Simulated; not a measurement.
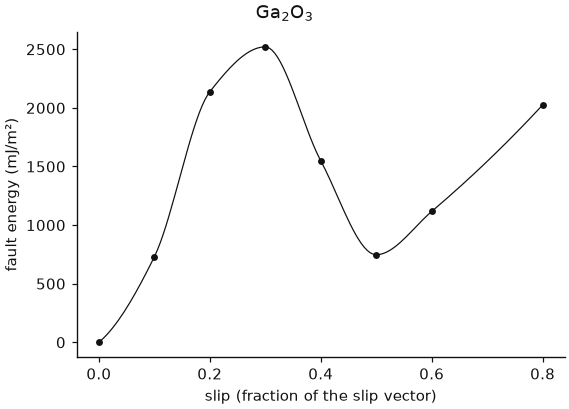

The figure shows the fault energy against slip for Ga₂O₃, space group C2/m (No. 12).

Structure:
```
CELL_PARAMETERS angstrom
1.40272 0.00000 -5.70769
0.00000 3.08351 0.00000
11.05214 0.00000 5.73068
ATOMIC_POSITIONS crystal
Ga 0.29519 0.00000 0.83991
Ga 0.79519 0.50000 0.33991
Ga 0.70481 0.00000 0.66009
Ga 0.20481 0.50000 0.16009
Ga 0.34430 0.00000 0.40850
Ga 0.84430 0.50000 0.90850
Ga 0.65570 0.00000 0.09150
Ga 0.15570 0.50000 0.59150
O 0.05428 0.00000 0.91349
O 0.55428 0.50000 0.41349
O 0.94572 0.00000 0.58651
O 0.44572 0.50000 0.08651
O 0.60934 0.00000 0.92370
O 0.10934 0.50000 0.42370
O 0.39066 0.00000 0.57630
O 0.89066 0.50000 0.07630
O 0.23934 0.00000 0.24602
O 0.73934 0.50000 0.74602
O 0.76066 0.00000 0.25398
O 0.26066 0.50000 0.75398
```

How it was computed, with an electronic-structure code: rigid slide of a crystal across a plane by tilting cell vector c, one fault a cell, unrelaxed, by plane-wave density functional theory with PAW datasets, free energies less that of the undisturbed cell; scalar-relativistic. Level: PBE, no spin polarisation.

wave cutoff 420 eV; k mesh 5×9×3; occupations Gaussian; smearing width 0.05 eV; k shift (0, 0, 0) (mesh steps); start relaxed; height of the cut 0 (fraction of cell vector c); slip vector (1, 0) (multiples of cell vectors a and b).

> How high is the barrier to slip, and is there a metastable fault?

The highest fault energy among the points, a lower bound to the barrier to rigid slip along this vector, is 2520 mJ/m² at slip 0.3; a local minimum of 747 mJ/m² at slip 0.5 lies on this line, which needn't make it a metastable fault.

Keep in mind: odd k mesh can miss points on the zone edge.

The computed values:

```json
{"slip (fraction of the slip vector)": "0.0", "fault energy (mJ/m²)": "0.0"}
{"slip (fraction of the slip vector)": "0.1", "fault energy (mJ/m²)": "729.2"}
{"slip (fraction of the slip vector)": "0.2", "fault energy (mJ/m²)": "2137.5"}
{"slip (fraction of the slip vector)": "0.3", "fault energy (mJ/m²)": "2520.6"}
{"slip (fraction of the slip vector)": "0.4", "fault energy (mJ/m²)": "1548.9"}
{"slip (fraction of the slip vector)": "0.5", "fault energy (mJ/m²)": "747.0"}
{"slip (fraction of the slip vector)": "0.6", "fault energy (mJ/m²)": "1116.3"}
{"slip (fraction of the slip vector)": "0.8", "fault energy (mJ/m²)": "2025.0"}
```

Timing: 8 of the runs behind this (PBE single point; inputs of 20 atoms) took 48 to 59 s of wall time each (median 53 s), on 2 threads of Intel Xeon at 2.5 GHz (Skylake/Cascade Lake). Launch command: `dft run input.yaml --threads 2 --pin off --max-ram 5120MiB --backend cpu --events-out ev --progress --plain --runs-dir out`. The hosts were shared, and the program was a development build.
